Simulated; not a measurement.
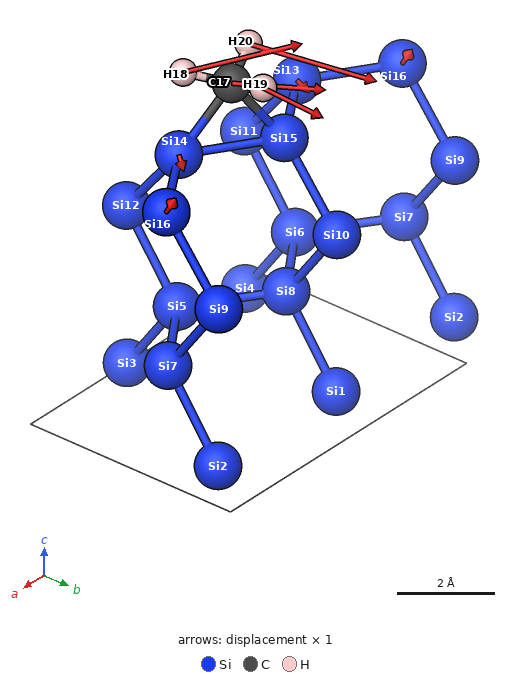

This is a constrained relaxation of a slab of composition Si₁₆H₃C (cut from the Fd-3m phase). The starting structure is drawn; red arrows show the displacements, at their true length.

Style: ball-and-stick. Shown: the cell of the calculation, outlined in the plane, without the vacuum (origin shifted), from a free direction.

Case: CH3 put at a bridge Si-Si site. The slab is the (1 1 0) face of Si with CH3 on it. 8 atoms are held fixed.

These are results of an electronic-structure code, DFT PBE+D3(BJ), scalar-relativistic, plane waves, PAW, not measurements. Set-up: plane-wave cutoff 420 eV; k-point mesh 4 × 6 × 1; occupations gaussian; smearing width 0.05 eV; collinear spin; dipole correction; atoms relaxed in a fixed cell; force threshold 0.03 eV/Å; at most 70 steps.

**Atoms of which element are displaced furthest, and by how much?**

Hydrogen: up to 2.90 Å, against 2.03 Å for carbon.

**Describe the change and its energy.**

Over 24 geometry steps the energy falls by 3.331 eV per cell of the calculation. The largest force component left free by the constraints goes from 2.6 to 0.029 eV/Å. The forces were under the threshold at step 22 (counted from 0), but the run went on from there. The largest move is that of H20, 2.90 Å within the plane. By element the largest moves are H 2.90 Å, C 2.03 Å, Si 0.56 Å. The cell stays as it was. Among the contacts that change: Si14–H18 1.921 → 3.802 Å, Si14–C17 1.920 → 3.539 Å, Si9–Si16 2.303 → 2.411 Å, Si10–Si15 2.303 → 2.359 Å. Bond angles that change, for instance: Si10–Si15–C17 146.4° → 109.1°, Si15–C17–H18 146.2° → 110.9°, Si9–Si16–Si13 109.9° → 86.0°. The run may lie on a higher electronic state than the lowest, so the end point isn't shown to be the ground-state structure.

Limits of the set-up: the periodic images lie only 5.4 Å apart, so the values are limited by the cell's size.

Run time: a run of the PBE+D3(BJ) relaxation behind this (20 atoms in its input) took 37 min of wall time on 4 threads of Arm Neoverse V2, with a peak memory of 3.9 GiB. The command was `dft run input.yaml --threads 4 --pin off --max-ram 10240MiB --backend cpu --events-out ev --progress --plain --runs-dir out`. The host was shared with other jobs. The program was a development build.
